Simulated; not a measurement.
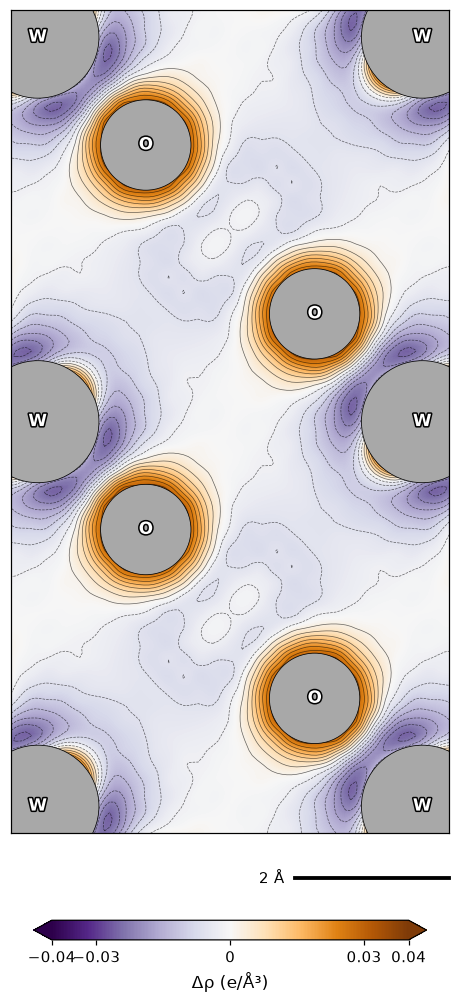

WO2. Difference of the valence pseudo-densities of two functionals at the same geometry, on the (001) plane of the calculation cell: one of PBEsol and r2SCAN less the other.

Both computed with an electronic-structure code (plane waves, PAW), on the same k-point mesh. Grey discs cover the atomic cores.

Which was subtracted from which, and what does the map show?

Answer. It is r2SCAN less PBEsol. Against PBEsol, r2SCAN gives less density around W (−0.011 e/Å³ on average at 1.1 Å from the nucleus), more density around O (+0.016 e/Å³ on average at 0.7 Å from the nucleus), less density in the space between the atoms (−0.002 e/Å³ on average) and a change of −0.016 e/Å³ at the midpoint of W–O.

Wall-clock times with 6 atoms in the input: PBEsol single point, 2.2 min; r2SCAN single point, 3.1 min. They ran on one thread of Arm Neoverse V1. Each time covers all that its run computed. The hosts were shared, and the program was a development build.
